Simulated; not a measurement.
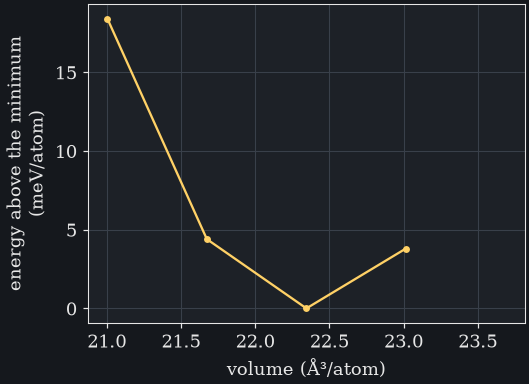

Plotted: energy above the minimum against volume for ZnSe, space group F-43m (No. 216).

Starting cell:
```cif
data_structure
_symmetry_space_group_name_H-M 'P 1'
_symmetry_Int_Tables_number 1
_cell_length_a 3.9833
_cell_length_b 3.9833
_cell_length_c 3.9833
_cell_angle_alpha 60.000
_cell_angle_beta 60.000
_cell_angle_gamma 60.000
_cell_volume 44.69
loop_
_atom_site_label
_atom_site_type_symbol
_atom_site_fract_x
_atom_site_fract_y
_atom_site_fract_z
_atom_site_occupancy
Zn1 Zn 0.00000 0.00000 0.00000 1
Se1 Se 0.25000 0.25000 0.25000 1
```

How it was computed, with an electronic-structure code: third-order Birch-Murnaghan fit to density functional energies at scaled volumes of the given relaxed cell, shape and atoms relaxed at each volume (as far as symmetry leaves them free); energies count from the fitted minimum; plane waves with PAW datasets, Γ-centred k mesh. Level: PBEsol, no spin polarisation.

- wave cutoff: 420 eV
- k mesh: 8×8×8
- occupations: Gaussian
- smearing width: 0.02 eV

The point at volume 23.685 Å³/atom is left out of the plot. What does the calculation give there?

| volume (Å³/atom) | energy above the minimum (meV/atom) |
| --- | --- |
| 23.685 | 14.6 |

Wall times with 2 atoms in the input, where recorded: PBEsol single point (4 runs), 2.2 to 2.6 s each on one thread of Arm Neoverse V2; PBEsol cell relaxation, 12 s on one thread of Arm Neoverse V1. This isn't a like-for-like benchmark. The hosts were shared, and the program was a development build.
